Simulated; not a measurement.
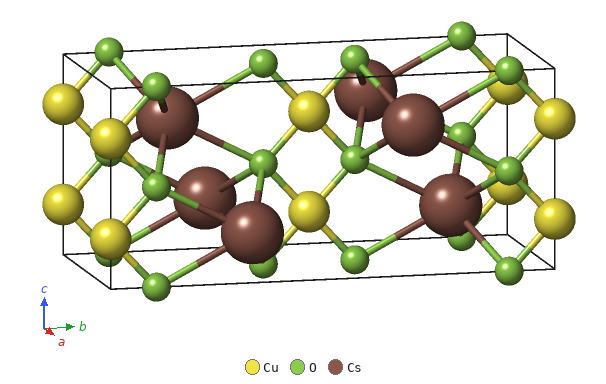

Ball-and-stick drawing of the structure, looking slightly off an axis. The conventional unit cell is outlined; an atom on or near a face, edge or corner is repeated at each equivalent position.

The box has a = 5.30 Å, b = 12.39 Å, c = 5.52 Å, α = 90.00°, β = 90.00°, γ = 90.00°.

Bonds shown: Cs–O up to 3.79 Å, Cu–O up to 2.37 Å (cut-off distances).

The composition is CsCuO$_{2}$.

What lattice type does the structure have?

Answer. Base-centred orthorhombic.

Name the space group.

Answer. Cmcm (No. 63), with Cu on 4c, O on 8f and Cs on 4c.

To which atoms is each Cs bonded?

Answer. Six O at about 3.0 to 3.1 Å. Some metal-metal contacts may not be counted.

Where the cell comes from: a structure as deposited in the Crystallography Open Database, scaled to 105.0 % of the listed volume. No relaxation was applied. The program was used for an electronic-structure calculation on it.

At this level of theory the cell isn't at rest (forces up to 1.1 eV/Å), so its distances can differ from those at equilibrium, the more so the softer the solid.

Timing: the run behind this (8 atoms in its input) needed 1.7 min of wall time on one thread (processor not recorded). The program was a development build.
